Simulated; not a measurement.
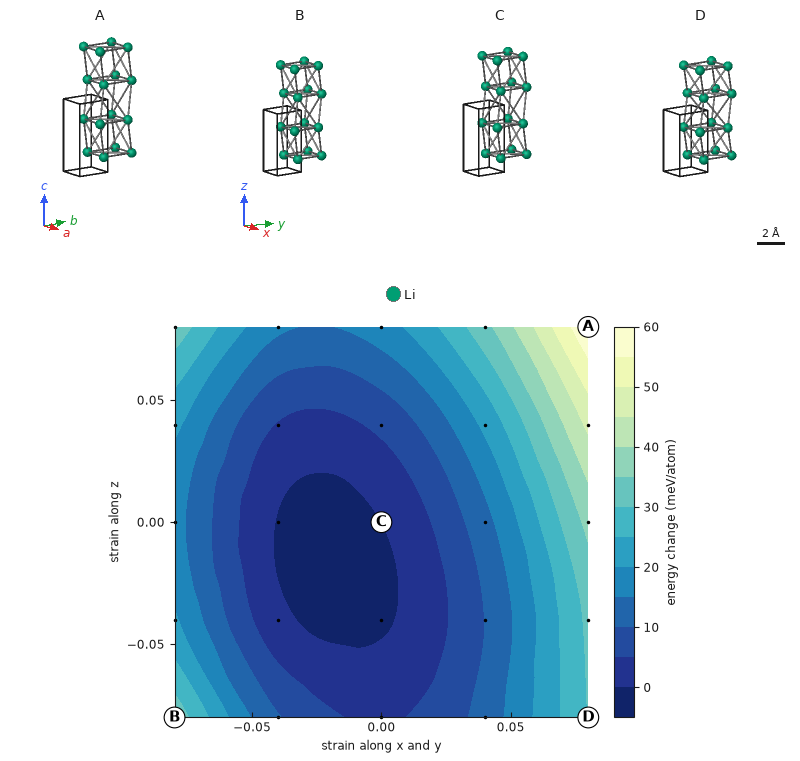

A scan of crystalline Li (P6_3/mmc): the cell is strained equally along x and y and separately along z, with the atoms kept at their fractional coordinates. x, y and z are the Cartesian axes of the input. The map is interpolated between the computed points (dots). The lettered frames are marked on it. Style: ball-and-stick. Shown: the cell of the calculation, repeated 2 × 2 × 2 with one cell outlined, slightly off an axis.

All numbers below come from DFT PBEsol, scalar-relativistic, plane waves, PAW. (plane-wave cutoff 420 eV; k-point mesh 18 × 18 × 10; occupations gaussian; smearing width 0.15 eV; no spin polarisation). Energies (free energies at the smearing named) are counted from the cell as listed in its source, which wasn't relaxed.

**Where is the lowest point of the map, and what else does it tell?**

In pairs of (strain along x and y; strain along z): the lowest computed point lies at (0.000, −0.040) (−0.7 meV/atom), the highest at (0.080, 0.080) (59.4 meV/atom). The valley is tilted: raising the in-plane strain is made harder by raising the strain along z. Over the ranges scanned the energy rises more along the first axis, the in-plane strain. The pressure runs from −2.4 GPa at (0.080, 0.080) to 3.7 GPa at (−0.080, −0.080). The frames lie at A (0.080, 0.080): 59.4 meV/atom, B (−0.080, −0.080): 33.3 meV/atom, C (0.000, 0.000): 0.0 meV/atom, D (0.080, −0.080): 30.1 meV/atom.

Cost: 25 of the runs behind this (PBEsol single point; inputs of 2 atoms) took 3.2 to 5.5 s of wall time each (median 3.8 s), on one thread of Arm Neoverse V1. Launch command: `dft run input.yaml --threads 1 --pin off --max-ram 2560MiB --backend cpu --events-out ev --progress --plain --runs-dir out`. The hosts were shared, so the times are rough. The program was a development build.
